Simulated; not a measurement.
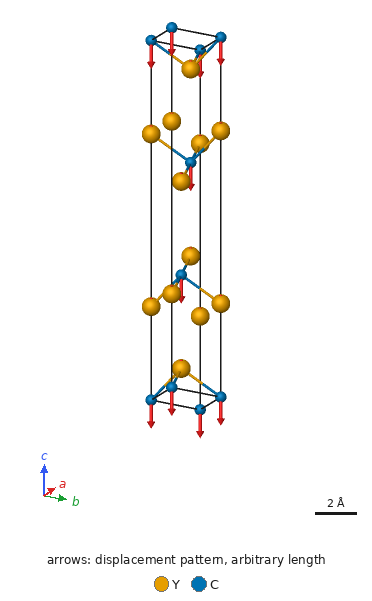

One vibrational mode of solid Y₂C at the zone centre. Displacements are drawn as red arrows; their common scale and sign are arbitrary. A ball-and-stick model of the conventional cell (3 times the calculation's cell), seen from a free direction. Lengths and directions refer to the drawn axes.

The calculation used DFT LDA, scalar-relativistic, plane waves, PAW. Set-up: plane-wave cutoff 420 eV; k-point mesh 12 × 12 × 12; occupations fermi dirac; smearing width 0.15 eV; no spin polarisation.

The frequencies depend somewhat on the k-mesh and the smearing.

Q: What mode is this, and where does it lie in the spectrum?

A: This is the A₂u mode at 412 cm⁻¹, the highest optical level, infrared-active by symmetry. The C sublattice moves against the Y sublattice, along c; the kinetic energy is shared as C 94 %, Y 6 %. In this calculation the crystal has no gap, so free carriers would screen its infrared response.

Run time: a run of the LDA phonon calculation behind this took 2.4 min of wall time on one thread of AMD EPYC 9R45 (Zen 5), with a peak memory of 1.7 GiB. The host was shared, and the program was a development build.
